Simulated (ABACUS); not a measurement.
**Single-point calculation at one volume of an equation of state, with input and output: WO$_{3}$ (part 1 of 3)**

The run: single-point calculation at one volume of an equation of state of WO$_{3}$ (8 atoms in the cell). Method and program: Kohn-Sham DFT of a periodic cell, PBEsol, SPMS ONCV 1.0 PBE, no spin polarisation (ABACUS 3.10.1).

The structure derives from an entry of the Crystallography Open Database. It belongs to a series of runs on one base structure; here: volume scaled by 1.06.

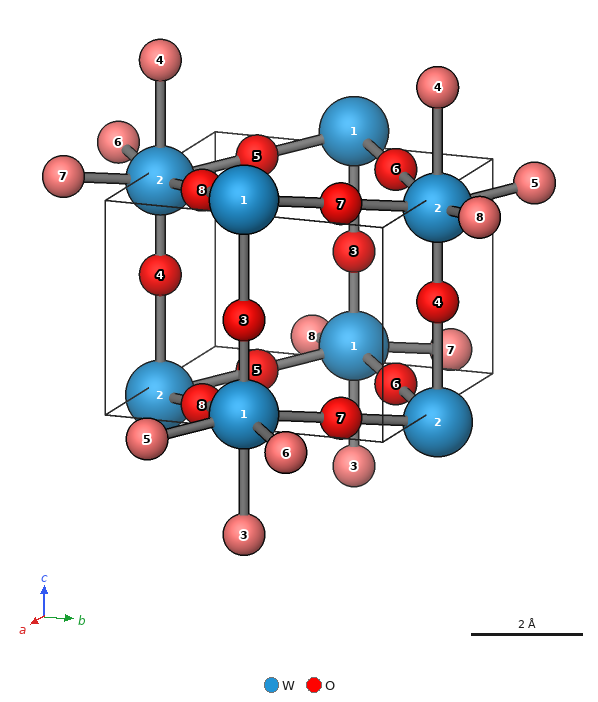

**Figure 1.** The input geometry (ball-and-stick view of the cell of the calculation, seen slightly off an axis; neighbours outside the cell are drawn fainter; atoms are numbered from 1 in the order of the input). An atom can appear more than once, as a periodic image. Near neighbours in the periodic cell (some may lie outside the picture): W has 6 O at 1.76 to 2.25 Å; O has 2 W at 1.76 to 2.25 Å.

### The input
```python
"""ABACUS run from a structure file: ASE reads it, the script writes STRU, KPT and INPUT."""
import re
import subprocess
import spglib
from ase import Atoms
from ase.io import read
from ase.units import Bohr

atoms = read("WO3.cif")
cell, frac, numbers = spglib.standardize_cell((atoms.cell[:], atoms.get_scaled_positions(), atoms.numbers), to_primitive=True, symprec=1e-4)
atoms = Atoms(numbers=numbers, cell=cell, scaled_positions=frac, pbc=True)  # the primitive cell
atoms = atoms[(-atoms.numbers).argsort(kind="stable")]  # ABACUS lists atoms element by element
pseudo = {'W': '74_W_14_2.3_2.5_pbe_n_v1.0.upf', 'O': '08_O_6_1.2_1.4_pbe_n_v1.0.upf'}
orbital = {}
magmoms = None
kmesh = [4, 4, 6]
params = {
    'suffix': 'WO3',
    'calculation': 'scf',
    'basis_type': 'pw',
    'pseudo_dir': './',
    'symmetry': 1,
    'dft_functional': 'pbesol',
    'ecutwfc': 84,
    'pseudo_rcut': 7,
    'nspin': 1,
    'nbands': 39,
    'ks_solver': 'dav',
    'smearing_method': 'fd',
    'smearing_sigma': 0.00367493,
    'scf_thr': 1e-08,
    'scf_nmax': 100,
    'mixing_type': 'broyden',
    'mixing_beta': 0.7,
    'cal_force': 1,
    'cal_stress': 1,
    'kpar': 4,
}

symbols = atoms.get_chemical_symbols()
elements = list(dict.fromkeys(symbols))
lines = ["ATOMIC_SPECIES"] + [f"{e} {atoms.get_masses()[symbols.index(e)]:.4f} {pseudo[e]}" for e in elements]
if orbital:
    lines += ["", "NUMERICAL_ORBITAL"] + [orbital[e] for e in elements]
lines += ["", "LATTICE_CONSTANT", f"{1 / Bohr:.10f}", "", "LATTICE_VECTORS"]
lines += [" ".join(f"{x:.10f}" for x in v) for v in atoms.cell]
lines += ["", "ATOMIC_POSITIONS", "Direct"]
for e in elements:
    lines += ["", e, "0.0", str(symbols.count(e))]
    for i, p in enumerate(atoms.get_scaled_positions(wrap=False)):
        if symbols[i] == e:
            mag = "" if magmoms is None else " mag " + " ".join(str(x) for x in (magmoms[i] if isinstance(magmoms[i], list) else [magmoms[i]]))
            lines.append(" ".join(f"{x:.10f}" for x in p) + " 1 1 1" + mag)
open("STRU", "w").write("\n".join(lines) + "\n")
open("KPT", "w").write("K_POINTS\n0\nGamma\n%d %d %d 0 0 0\n" % tuple(kmesh))
open("INPUT", "w").write("INPUT_PARAMETERS\n" + "".join(f"{k:<20s}{v}\n" for k, v in params.items()))

done = subprocess.run(['mpirun', '-np', '4', 'abacus'])
if done.returncode:
    raise SystemExit(done.returncode)
log = open("OUT.WO3/running_scf.log").read()
print("final energy (eV):", re.findall(r"FINAL_ETOT_IS (\S+)", log))
```

### File WO3.cif
```
data_WO3
_cell_length_a 5.40710876
_cell_length_b 5.40710876
_cell_length_c 4.01197253
_cell_angle_alpha 90.00000000
_cell_angle_beta 90.00000000
_cell_angle_gamma 90.00000000
_space_group_name_H-M_alt 'P4/nmm'
_space_group_name_Hall 'P 4ab 2ab -1ab'
_space_group_IT_number 129
loop_
_space_group_symop_operation_xyz
'x,y,z'
'-y+1/2,x+1/2,z'
'-x,-y,z'
'y+1/2,-x+1/2,z'
'x+1/2,-y+1/2,-z'
'-y,-x,-z'
'-x+1/2,y+1/2,-z'
'y,x,-z'
'-x+1/2,-y+1/2,-z'
'y,-x,-z'
'x+1/2,y+1/2,-z'
'-y,x,-z'
'-x,y,z'
'y+1/2,x+1/2,z'
'x,-y,z'
'-y+1/2,-x+1/2,z'
loop_
_atom_site_label
_atom_site_type_symbol
_atom_site_symmetry_multiplicity
_atom_site_Wyckoff_symbol
_atom_site_fract_x
_atom_site_fract_y
_atom_site_fract_z
_atom_site_occupancy
W1 W 2 c 0.0000000000 0.5000000000 0.0664000000 1
O1 O 2 c 0.0000000000 0.5000000000 0.5060000000 1
O2 O 4 d 0.2500000000 0.2500000000 0.0000000000 1
```

### File INPUT
```
INPUT_PARAMETERS
suffix              WO3
calculation         scf
basis_type          pw
pseudo_dir          ./
symmetry            1
dft_functional      pbesol
ecutwfc             84
pseudo_rcut         7
nspin               1
nbands              39
ks_solver           dav
smearing_method     fd
smearing_sigma      0.00367493
scf_thr             1e-08
scf_nmax            100
mixing_type         broyden
mixing_beta         0.7
cal_force           1
cal_stress          1
kpar                4
```

### File STRU
```
ATOMIC_SPECIES
W 183.8400 74_W_14_2.3_2.5_pbe_n_v1.0.upf
O 15.9990 08_O_6_1.2_1.4_pbe_n_v1.0.upf

LATTICE_CONSTANT
1.8897261258

LATTICE_VECTORS
5.4071087600 0.0000000000 0.0000000000
0.0000000000 5.4071087600 0.0000000000
0.0000000000 0.0000000000 4.0119725300

ATOMIC_POSITIONS
Direct

W
0.0
2
0.0000000000 0.5000000000 0.0664000000 1 1 1
0.5000000000 0.0000000000 0.9336000000 1 1 1

O
0.0
6
0.0000000000 0.5000000000 0.5060000000 1 1 1
0.5000000000 0.0000000000 0.4940000000 1 1 1
0.2500000000 0.2500000000 0.0000000000 1 1 1
0.2500000000 0.7500000000 0.0000000000 1 1 1
0.7500000000 0.7500000000 0.0000000000 1 1 1
0.7500000000 0.2500000000 0.0000000000 1 1 1
```

### File KPT
```
K_POINTS
0
Gamma
4 4 6 0 0 0
```

Run on 4 threads of Intel Xeon @ 2.50GHz (Skylake/Cascade Lake), 32 GiB of memory available, shared host.

Launched with:
```bash
OMP_NUM_THREADS=1 python run_abacus.py > log
```

### The program's output
```
ABACUS v3.10.1

               Atomic-orbital Based Ab-initio Computation at UStc

 ------------------------------------------------------------------------------------

 READING GENERAL INFORMATION
                           global_out_dir = OUT.WO3/
                           global_in_card = INPUT
                               pseudo_dir = ./
                              orbital_dir =
                                    DSIZE = 4
                                    GSIZE = 1

 READING UNITCELL INFORMATION
                                    ntype = 2
                  lattice constant (Bohr) = 1.88973
              lattice constant (Angstrom) = 1

 READING ATOM TYPE 1
                               atom label = W
                      L=0, number of zeta = 1
                      L=1, number of zeta = 1
                      L=2, number of zeta = 1
             number of atom for this type = 2

 READING ATOM TYPE 2
                               atom label = O
                      L=0, number of zeta = 1
                      L=1, number of zeta = 1
                      L=2, number of zeta = 1
             number of atom for this type = 6

                        TOTAL ATOM NUMBER = 8
DIRECT COORDINATES
    atom                   x                   y                   z     mag                  vx                  vy                  vz
taud_W1            0.0000000000        0.5000000000        0.0664000000  0.0000        0.0000000000        0.0000000000        0.0000000000
taud_W2            0.5000000000        0.0000000000        0.9336000000  0.0000        0.0000000000        0.0000000000        0.0000000000
taud_O1            0.0000000000        0.5000000000        0.5060000000  0.0000        0.0000000000        0.0000000000        0.0000000000
taud_O2            0.5000000000        0.0000000000        0.4940000000  0.0000        0.0000000000        0.0000000000        0.0000000000
taud_O3            0.2500000000        0.2500000000        0.0000000000  0.0000        0.0000000000        0.0000000000        0.0000000000
taud_O4            0.2500000000        0.7500000000        0.0000000000  0.0000        0.0000000000        0.0000000000        0.0000000000
taud_O5            0.7500000000        0.7500000000        0.0000000000  0.0000        0.0000000000        0.0000000000        0.0000000000
taud_O6            0.7500000000        0.2500000000        0.0000000000  0.0000        0.0000000000        0.0000000000        0.0000000000

                          Volume (Bohr^3) = 791.562
                             Volume (A^3) = 117.297

 Lattice vectors: (Cartesian coordinate: in unit of a_0)
             +5.40711                  +0                  +0
                   +0            +5.40711                  +0
                   +0                  +0            +4.01197
 Reciprocal vectors: (Cartesian coordinate: in unit of 2 pi/a_0)
            +0.184942                  -0                  +0
                   -0           +0.184942                  -0
                   +0                  -0           +0.249254
 The esolver type has been set to : ksdft_pw

                PAO radial cut off (Bohr) = 7

 Read in pseudopotential file is 74_W_14_2.3_2.5_pbe_n_v1.0.upf
                     pseudopotential type = NC
          exchange-correlation functional = PBE
                 nonlocal core correction = 1
                        valence electrons = 14
                                     lmax = 3
                           number of zeta = 4
                     number of projectors = 8
                           L of projector = 0
                           L of projector = 0
                           L of projector = 1
                           L of projector = 1
                           L of projector = 2
                           L of projector = 2
                           L of projector = 3
                           L of projector = 3
 XC functional updated to : pbesol
          exchange-correlation functional = PBESOL
                PAO radial cut off (Bohr) = 7

 Read in pseudopotential file is 08_O_6_1.2_1.4_pbe_n_v1.0.upf
                     pseudopotential type = NC
          exchange-correlation functional = PBE
                 nonlocal core correction = 1
                        valence electrons = 6
                                     lmax = 2
                           number of zeta = 2
                     number of projectors = 5
                           L of projector = 0
                           L of projector = 0
                           L of projector = 1
                           L of projector = 1
                           L of projector = 2
 XC functional updated to : pbesol
          exchange-correlation functional = PBESOL
     initial pseudo atomic orbital number = 44

 SETUP THE ELECTRONS NUMBER
             electron number of element W = 14
       total electron number of element W = 28
             electron number of element O = 6
       total electron number of element O = 36
            AUTOSET number of electrons:  = 64
                           occupied bands = 32
                                   NBANDS = 39
                                   NLOCAL = 72

%%%%%%%%%%%%%%%%%%%%%%%%%%%%%%%%%%%%%%%%%%%%%%%%%%%%%%%%%%%%%%%%%%%%%%%%%%%%%%%%%%%%%%%%%%%%%%%%%%%%%%%%%%
 Warning: the number of valence electrons in pseudopotential > 6 for W: [Xe] 4f14 5d4 6s2
 Pseudopotentials with additional electrons can yield (more) accurate outcomes, but may be less efficient.
 If you're confident that your chosen pseudopotential is appropriate, you can safely ignore this warning.
%%%%%%%%%%%%%%%%%%%%%%%%%%%%%%%%%%%%%%%%%%%%%%%%%%%%%%%%%%%%%%%%%%%%%%%%%%%%%%%%%%%%%%%%%%%%%%%%%%%%%%%%%%

 SETUP THE PLANE WAVE BASIS
 energy cutoff for charge/potential (unit:Ry) = 336
            fft grid for charge/potential = [ 60, 60, 45 ]
                        fft grid division = [ 1, 1, 1 ]
        big fft grid for charge/potential = [ 60, 60, 45 ]
                                     nbxx = 162000
                                     nrxx = 162000

 SETUP PLANE WAVES FOR CHARGE/POTENTIAL
                    number of plane waves = 82245
                         number of sticks = 2785

 PARALLEL PW FOR CHARGE/POTENTIAL
     PROC   COLUMNS(POT)             PW
        1           2785          82245
 --------------- sum -------------------
        1           2785          82245
                            number of |g| = 4670
                                  max |g| = 30.392
                                  min |g| = 0

----------- Double Check Mixing Parameters Begin ------------
mixing_type: broyden
mixing_beta: 0.7
mixing_gg0: 1
mixing_gg0_min: 0.1
mixing_ndim: 8
----------- Double Check Mixing Parameters End ------------

 LATTICE VECTORS: (CARTESIAN COORDINATE: IN UNIT OF A0)
             +5.40711                  +0                  +0
                   +0            +5.40711                  +0
                   +0                  +0            +4.01197
                       right hand lattice = 1
                                   NORM_A = 5.40711
                                   NORM_B = 5.40711
                                   NORM_C = 4.01197
                           ALPHA (DEGREE) = 90
                           BETA  (DEGREE) = 90
                           GAMMA (DEGREE) = 90

 The lattice vectors have been changed (STRU_SIMPLE.cif)

(for optimal symmetric configuration:)
                             BRAVAIS TYPE = 5
                     BRAVAIS LATTICE NAME = 05. Tetrogonal P (simple)
                                    ibrav = 5
                                    IBRAV = 5
                                  BRAVAIS = SIMPLE TETROGONAL CELL
                       LATTICE CONSTANT A = 5.40711
                                C/A RATIO = 0.741981
Original cell was already a primitive cell.
                        ROTATION MATRICES = 16
              PURE POINT GROUP OPERATIONS = 8
                   SPACE GROUP OPERATIONS = 16
                                       C2 = 3
                                       C3 = 0
                                       C4 = 0
                                       C6 = 0
                                       S1 = 2
                                       S3 = 0
                                       S4 = 2
                                       S6 = 0
                              POINT GROUP = D_2d
               POINT GROUP IN SPACE GROUP = D_4h

 SETUP K-POINTS
                                    nspin = 1
                   Input type of k points = Monkhorst-Pack(Gamma)
                                   nkstot = 96
                       right hand lattice = 1
(for reciprocal lattice: )
                             BRAVAIS TYPE = 5
                     BRAVAIS LATTICE NAME = 05. Tetrogonal P (simple)
                                    ibrav = 5
                       right hand lattice = 1
(for k-lattice: )
                             BRAVAIS TYPE = 5
                     BRAVAIS LATTICE NAME = 05. Tetrogonal P (simple)
                                    ibrav = 5
                       right hand lattice = 1
                        ROTATION MATRICES = 16
                               nkstot_ibz = 24
K-POINTS REDUCTION ACCORDING TO SYMMETRY
     IBZ    DIRECT_X    DIRECT_Y    DIRECT_Z  WEIGHT  ibz2bz
       1  0.00000000  0.00000000  0.00000000  0.0104       0
       2  0.25000000  0.00000000  0.00000000  0.0417       1
       3  0.50000000  0.00000000  0.00000000  0.0208       2
       4  0.25000000  0.25000000  0.00000000  0.0417       5
       5  0.50000000  0.25000000  0.00000000  0.0417       6
       6  0.50000000  0.50000000  0.00000000  0.0104      10
       7  0.00000000  0.00000000  0.16666667  0.0208      16
       8  0.25000000  0.00000000  0.16666667  0.0833      17
       9  0.50000000  0.00000000  0.16666667  0.0417      18
      10  0.25000000  0.25000000  0.16666667  0.0833      21
      11  0.50000000  0.25000000  0.16666667  0.0833      22
      12  0.50000000  0.50000000  0.16666667  0.0208      26
      13  0.00000000  0.00000000  0.33333333  0.0208      32
      14  0.25000000  0.00000000  0.33333333  0.0833      33
      15  0.50000000  0.00000000  0.33333333  0.0417      34
      16  0.25000000  0.25000000  0.33333333  0.0833      37
      17  0.50000000  0.25000000  0.33333333  0.0833      38
      18  0.50000000  0.50000000  0.33333333  0.0208      42
      19  0.00000000  0.00000000  0.50000000  0.0104      48
      20  0.25000000  0.00000000  0.50000000  0.0417      49
      21  0.50000000  0.00000000  0.50000000  0.0208      50
      22  0.25000000  0.25000000  0.50000000  0.0417      53
      23  0.50000000  0.25000000  0.50000000  0.0417      54
      24  0.50000000  0.50000000  0.50000000  0.0104      58

                               nkstot now = 24
[... K-POINTS DIRECT COORDINATES: 24 rows ...]

           k-point number in this process = 6
       minimum distributed K point number = 6
[... stars of the k points ...]

[... K-POINTS CARTESIAN COORDINATES: 6 rows ...]

[... K-POINTS DIRECT COORDINATES: 6 rows ...]

 SETUP PLANE WAVES FOR WAVE FUNCTIONS
     energy cutoff for wavefunc (unit:Ry) = 84
              fft grid for wave functions = [ 60, 60, 45 ]
                    number of plane waves = 11807
                         number of sticks = 761

 PARALLEL PW FOR WAVE FUNCTIONS
     PROC   COLUMNS(POT)             PW
        1            761          11807
 --------------- sum -------------------
        1            761          11807

 SETUP NONLOCAL PSEUDOPOTENTIALS IN PLANE WAVE BASIS
 W non-local projectors:
 projector 1 L=0
 projector 2 L=0
 projector 3 L=1
 projector 4 L=1
 projector 5 L=2
 projector 6 L=2
 projector 7 L=3
 projector 8 L=3
 O non-local projectors:
 projector 1 L=0
 projector 2 L=0
 projector 3 L=1
 projector 4 L=1
 projector 5 L=2
      TOTAL NUMBER OF NONLOCAL PROJECTORS = 142

 Init Non-Local PseudoPotential table :
 Init Non-Local-Pseudopotential done.

                                     npwx = 10298

 Make real space PAO into reciprocal space.
       max mesh points in Pseudopotential = 701
     dq(describe PAO in reciprocal space) = 0.01
                                    max q = 1104

 number of pseudo atomic orbitals for W is 4
WARNING: norm of atomic wavefunction # 3 of atomic type W is 0.999307, renormalized
WARNING: norm of atomic wavefunction # 4 of atomic type W is 0.996228, renormalized

 number of pseudo atomic orbitals for O is 2
WARNING: norm of atomic wavefunction # 2 of atomic type O is 0.999977, renormalized

 -------------------------------------------
 SELF-CONSISTENT
 -------------------------------------------
                                 init_chg = atomic

 PW ALGORITHM --------------- ION=   1  ELEC=   1--------------------------------

 Density error is 3.33811007413
                          Error Threshold = 0.01
----------------------------------------------------------
     Energy           Rydberg                 eV
----------------------------------------------------------
 E_KohnSham     -499.4808174567      -6795.7851591084
 E_Harris       -499.2994017285      -6793.3168714984
 E_Fermi        0.4612752306         6.2759714826
----------------------------------------------------------

 PW ALGORITHM --------------- ION=   1  ELEC=   2--------------------------------

 Density error is 8.93840185406
                          Error Threshold = 0.00521579699082
----------------------------------------------------------
     Energy           Rydberg                 eV
----------------------------------------------------------
 E_KohnSham     -499.3576919029      -6794.1099500072
 E_Harris       -496.8436692378      -6759.9049168620
 E_Fermi        0.5339180167         7.2643272925
```

The PBEsol equation of state behind this (8 atoms in its input) took 97 s of wall time on 4 MPI ranks of Intel Xeon Platinum 8175M (Skylake/Cascade Lake). The machine was shared, so the time is rough.
